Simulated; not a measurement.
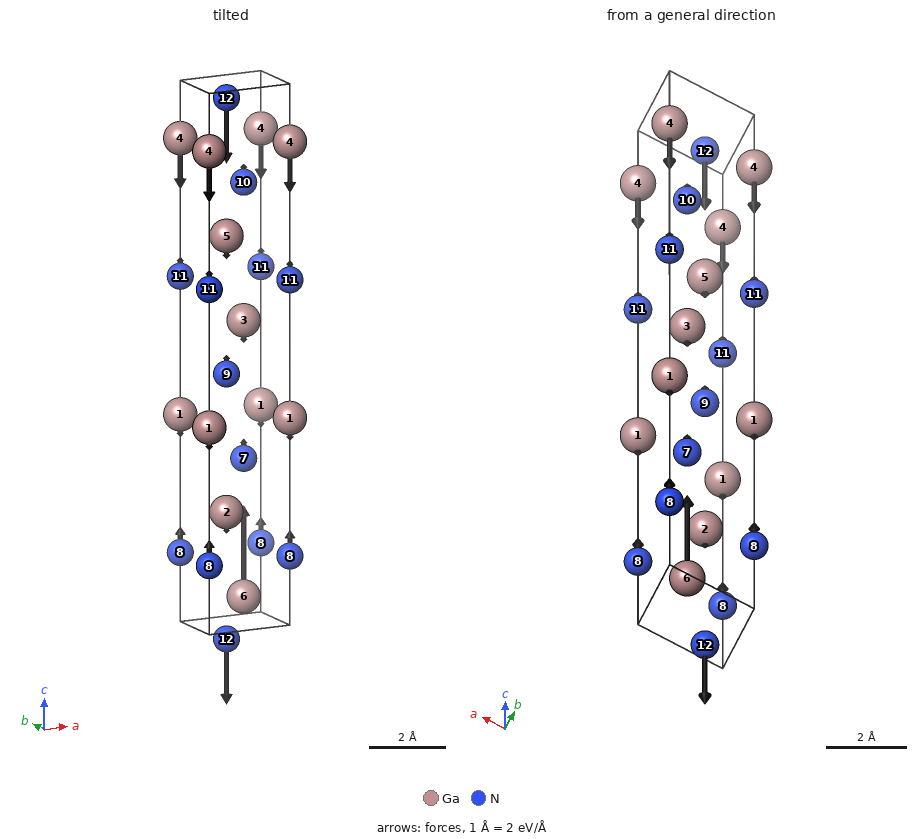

Drawn in the spheres-only manner and seen slightly off an axis and from a general direction. One simulation cell is framed, with atoms on its boundary repeated. The arrows are the computed forces on the atoms.

System: GaN. Setup: unnamed code, DFT PBE, scalar-relativistic, plane waves, PAW; wavefunction cutoff 420 eV, Brillouin-zone sampling on a 13×13×3 mesh, Gaussian smearing of 0.05 eV, no spin polarisation.

### Is this an equilibrium geometry?

No. The atoms still feel forces of up to about 4 eV/Å, far above a usual threshold of 0.01 to 0.03 eV/Å.

### Where is the maximum force, and how large is it?

Ga6, about 4 eV/Å.

Starting structure: a structure listed in the Materials Project. The crystal was then opened or pressed together across a cut. The program was used for an electronic-structure calculation on it.

Cost: the PBE single point behind this (12 atoms in its input) needed 21 s on 2 threads of Arm Neoverse V1, with a peak memory of 0.58 GiB. The host was shared, and the program was a development build.
